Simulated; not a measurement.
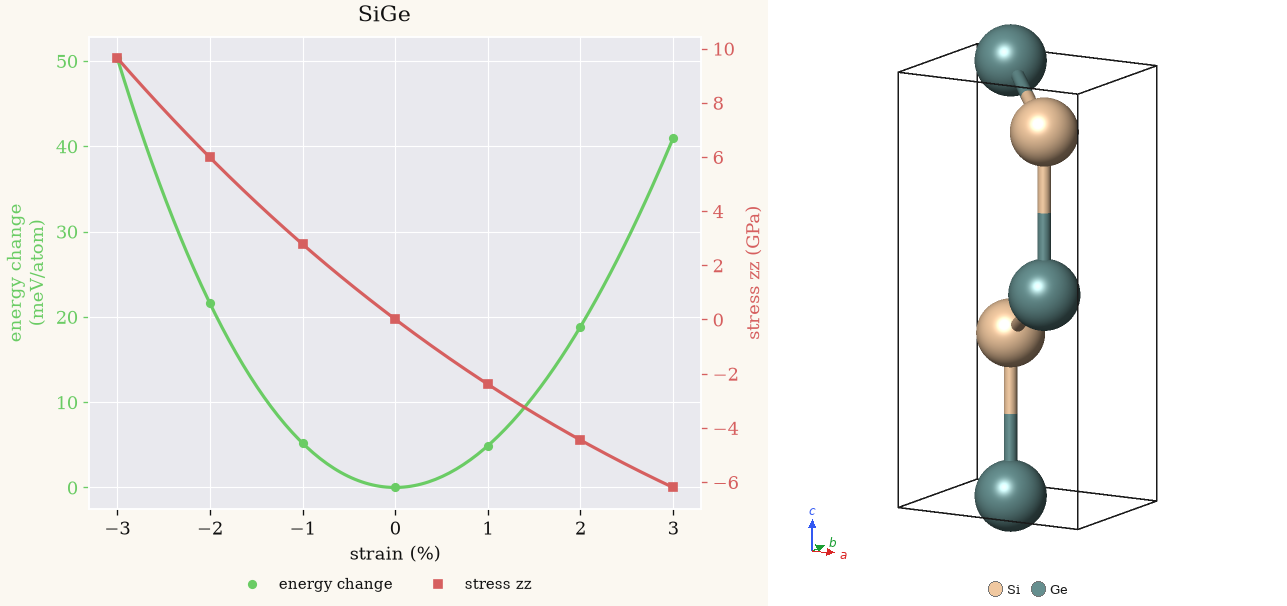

How it was computed, with an electronic-structure code: energy, stress and cell of a relaxed crystal along a series of strains, atoms and what the cell freedom names relaxed within the symmetry; stress is positive in compression; plane waves with PAW datasets, Γ-centred k mesh; energies extrapolated to zero smearing. Level: r2SCAN, no spin polarisation.

wave cutoff 500 eV; k mesh 12×12×4; occupations Gaussian; smearing width 0.02 eV; strain kind isotropic; cell freedom cell held, all vectors scaled.

Cell as given: a = 3.904 Å, b = 3.904 Å, c = 6.454 Å, α = 90.00°, β = 90.00°, γ = 120.00°; 4 atoms.

Figure. Energy change and stress zz against strain for SiGe, space group P6_3mc (No. 186). The cell is drawn beside the plot.

The energy rises on both sides of the starting structure, which is therefore the lowest of these points. The energy change is 50.34 meV/atom at strain −3 % and 40.94 meV/atom at 3 %; the lowest computed point is at strain 0 % (0.00 meV/atom). The stress zz falls from 9.65 GPa at strain −3 % to −6.20 GPa at 3 %, and changes sign near 0 %.

Limits of the calculation: a crossing between the sampled k points may be missed; coarse k mesh.

One of the inputs:
```
crystal:
  lattice:
    - [3.904377643, 0.0, 0.0]
    - [-1.9521888215, 3.3812902248, 0.0]
    - [0.0, 0.0, 6.4536796672]
  atoms:
    - { symbol: Si, position: [0.6666666667, 0.3333333333, 0.8744661518] }
    - { symbol: Si, position: [0.3333333333, 0.6666666667, 0.3744661518] }
    - { symbol: Ge, position: [0.6666666667, 0.3333333333, 0.5005328482] }
    - { symbol: Ge, position: [0.3333333333, 0.6666666667, 0.0005328482] }
basis:
  ecutwfc: 500
kpoints:
  mp_grid: { grid: [12, 12, 4] }
hamiltonian:
  xc: r2scan
scf:
  occupations: { method: gaussian, width: 0.02 }
output:
  forces: true
  stress: true
  eigenvalues: true
```

Launched with:
```bash
dft run input.yaml --threads 1 --pin off --max-ram 2560MiB --backend cpu --events-out ev --progress --plain --runs-dir out
```

Wall-clock times with 4 atoms in the input: r2SCAN single point, 5.6 s; r2SCAN relaxation (6 runs), 13 to 17 s each. They ran on one thread of AMD EPYC 9R45 (Zen 5). Each time covers all that its run computed. The hosts were shared, and the program was a development build.
